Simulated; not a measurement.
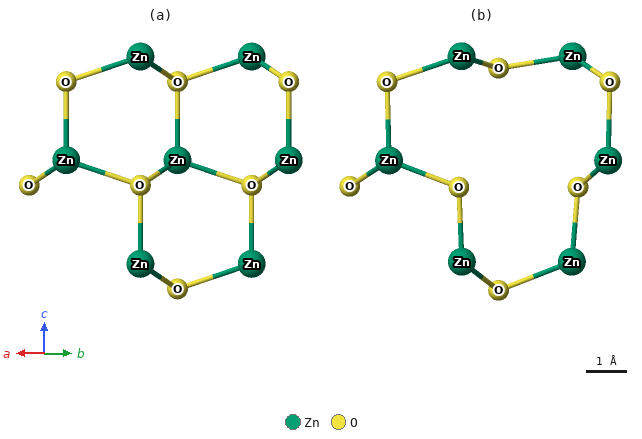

Left: perfect ZnO. Right: the same region with one point defect, after relaxing the atoms in a supercell of 36 sites. The picture is a ball-and-stick view of the atoms within 4.6 Å of one point, in a slice 3.4 Å thick across the line of sight, seen along [110].

All numbers below come from an electronic-structure code, DFT PBE, scalar-relativistic, plane waves, PAW. Settings: plane-wave cutoff 420 eV; k-point mesh 2 × 2 × 2; occupations gaussian; smearing width 0.01 eV; mesh shifted by (0.5, 0.5, 0.5); collinear spin. The cell is small and the k-mesh coarse, so the numbers are rough. A uniform background neutralises the charged cell. The axes drawn are those of the host's conventional cell.

What kind of defect was made?

Answer. A zinc atom is taken out (a vacancy).

The charge state of the cell is −2.

What does the relaxation do around it?

Answer. Around the empty Zn site the host had 4 O at 2.00 to 2.01 Å; after relaxation the nearest atoms are 4 O at 2.14 to 2.35 Å. Of the host's atoms, an oxygen atom moves furthest from its site, by 0.35 Å. The cell ends without a net magnetic moment.

Wall time of the runs, where recorded: PBE single point (36 atoms), 4.3 s on 4 threads of Intel Xeon 6975P-C (Granite Rapids); PBE relaxation (35 atoms), 2.7 min on 4 threads of Intel Xeon Platinum 8375C (Ice Lake). This isn't a like-for-like benchmark. The machines were shared, so the times are rough. The program was a development build.
